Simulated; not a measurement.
The structure in question:

```
CELL_PARAMETERS angstrom
5.77556 0.00000 0.00000
0.00000 10.51067 0.00000
0.00000 0.00000 4.74996
ATOMIC_POSITIONS crystal
Ti 0.50000 0.32334 0.25000
Ti 0.00000 0.17666 0.75000
Ti 0.24133 0.07366 0.25000
Ti 0.74133 0.42634 0.75000
Ti 0.25867 0.42634 0.75000
Ti 0.75867 0.07366 0.25000
Sn 0.00000 0.33264 0.25000
Sn 0.50000 0.16736 0.75000
Ti 0.00000 0.82334 0.25000
Ti 0.50000 0.67666 0.75000
Ti 0.74133 0.57366 0.25000
Ti 0.24133 0.92634 0.75000
Ti 0.75867 0.92634 0.75000
Ti 0.25867 0.57366 0.25000
Sn 0.50000 0.83264 0.25000
Sn 0.00000 0.66736 0.75000
```

Q: Before looking at a picture, describe the arrangement of atoms.

A: Its composition is Ti3Sn. The symmetry is that of Cmcm (No. 63), on a base-centred orthorhombic lattice. The cell has 16 atoms, namely 12 Ti, 4 Sn. About every Ti there are eight Ti and four Sn in a distorted anticuboctahedral arrangement (2.79 to 3.02 Å to Ti, 2.89 to 3.06 Å to Sn). About every Sn there are twelve Ti in an anticuboctahedral arrangement at 2.89 to 3.06 Å. The bonds build a three-dimensional framework.

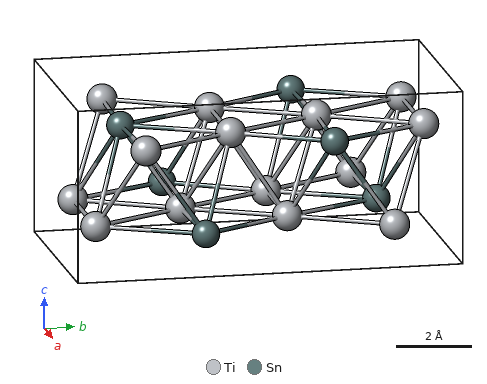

Ball-and-stick drawing of the structure, looking slightly off an axis. The edges of the conventional unit cell are marked.

The model was built from a structure listed in the Materials Project. Earlier steps of the study may have refined or changed the cell and positions. It went into a calculation with the program.

Time and hardware: the PBE single point behind this (8 atoms in its input) took 2.6 min (wall time) on 2 threads of Arm Neoverse V2, with a peak memory of 1.8 GiB. Launch command: `dft run input.yaml --threads 2 --pin off --max-ram 5120MiB --backend cpu --events-out ev --progress --plain --runs-dir out`. The host was shared, so the time is rough. The program was a development build.
